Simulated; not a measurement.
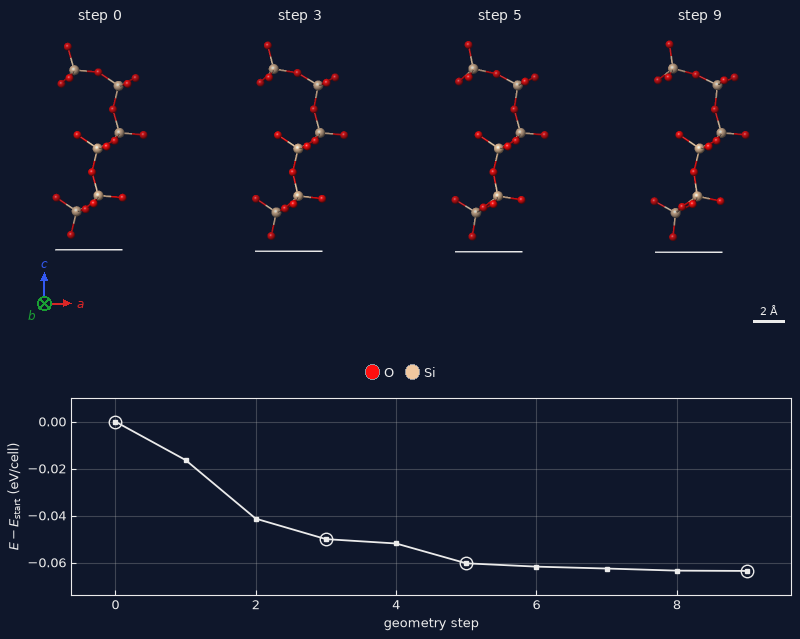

Frames of a relaxation of a slab of composition Si$_{6}$O$_{13}$ (cut from the I-42d phase), marked on the history of the run. Style: ball-and-stick. Shown: the cell of the calculation, outlined in the plane, without the vacuum, along the b axis.

Case: (1 0 1) slab, atoms relaxed. The slab is the (1 0 1) face of SiO2.

Computed with an electronic-structure code, DFT PBE, scalar-relativistic, plane waves, PAW.

Input
```yaml
crystal:
  lattice:
    - [5.026738673, 0.0, 0.0]
    - [-2.5133693365, 4.4641491366, 0.0]
    - [0.0, 0.0, 27.4630256898]
  atoms:
    - { symbol: O, position: [0.2311027598, 0.646228078, 0.2730944538] }
    - { symbol: Si, position: [0.3169824624, 0.6339649248, 0.3298208403] }
    - { symbol: O, position: [0.4524393083, 0.4048786167, 0.3348110561] }
    - { symbol: O, position: [0.5736165494, 0.9632105404, 0.3487296359] }
    - { symbol: O, position: [0.010771232, 0.5215424641, 0.3626482156] }
    - { symbol: Si, position: [0.646228078, 0.292456156, 0.3676384314] }
    - { symbol: O, position: [0.5480852222, 0.2801930028, 0.4243648179] }
    - { symbol: Si, position: [0.6339649248, 0.2679298496, 0.4810912045] }
    - { symbol: O, position: [0.7694217707, 0.0388435415, 0.4860814203] }
    - { symbol: O, position: [0.8905990118, 0.5971754652, 0.5] }
    - { symbol: O, position: [0.3277536944, 0.1555073889, 0.5139185797] }
    - { symbol: Si, position: [0.9632105404, 0.9264210808, 0.5189087955] }
    - { symbol: O, position: [0.8650676846, 0.9141579276, 0.5756351821] }
    - { symbol: Si, position: [0.9509473872, 0.9018947744, 0.6323615686] }
    - { symbol: O, position: [0.0864042331, 0.6728084663, 0.6373517844] }
    - { symbol: O, position: [0.2075814742, 0.23114039, 0.6512703641] }
    - { symbol: O, position: [0.6447361568, 0.7894723137, 0.6651889439] }
    - { symbol: Si, position: [0.2801930028, 0.5603860056, 0.6701791597] }
    - { symbol: O, position: [0.182050147, 0.5481228524, 0.7269055462] }
basis:
  ecutwfc: 420
kpoints:
  mp_grid: { grid: [6, 6, 1] }
hamiltonian:
  xc: pbe
scf:
  occupations: { method: gaussian, width: 0.05 }
output:
  forces: true
  eigenvalues: true
  write_density: true
  write_potential: true
  elf: true
  volumetric_format: npy
relax:
  adjacent_minimum: "off"
  f_tol: 0.02
  max_steps: 60
efield:
  axis: 3
  dipole_correction: true
  ramp_width: 0.04
```

Command:
```bash
dft run input.yaml --threads 2 --pin off --max-ram 5120MiB --backend cpu --events-out ev --progress --plain --runs-dir out
```

### What happens along the run?

The energy falls by 63.6 meV per cell of the calculation in 9 geometry steps. Largest force component: 0.73 eV/Å at the start, 0.0015 eV/Å at the end. The largest moves relative to the structure's centre, 0.33 Å, are those of O5 and O15. O15 goes at 44° to the normal (+c side). By element the largest moves are O 0.33 Å, Si 0.15 Å. The cell doesn't change. Near-neighbour distances that change, for instance: O15–Si18 1.626 → 1.638 Å, O1–Si2 1.626 → 1.618 Å. Among the angles between lasting bonds that change: Si12–O13–Si14 146.9° → 155.1°, Si2–O3–Si6 146.9° → 151.7°, O3–Si2–O5 110.9° → 106.5°. From step 0 to 3: O atoms move most (0.10 Å), energy −50.0 meV per cell of the calculation. From step 3 to 5: O atoms move most (0.12 Å), energy −10.3 meV per cell of the calculation. From step 5 to 9: O atoms move most (0.12 Å), energy −3.2 meV per cell of the calculation.

The PBE relaxation behind this (19 atoms in its input) took 15 min of wall time on 2 threads of Arm Neoverse V1, with a peak memory of 1.4 GiB. The host was shared with other jobs. The program was a development build.
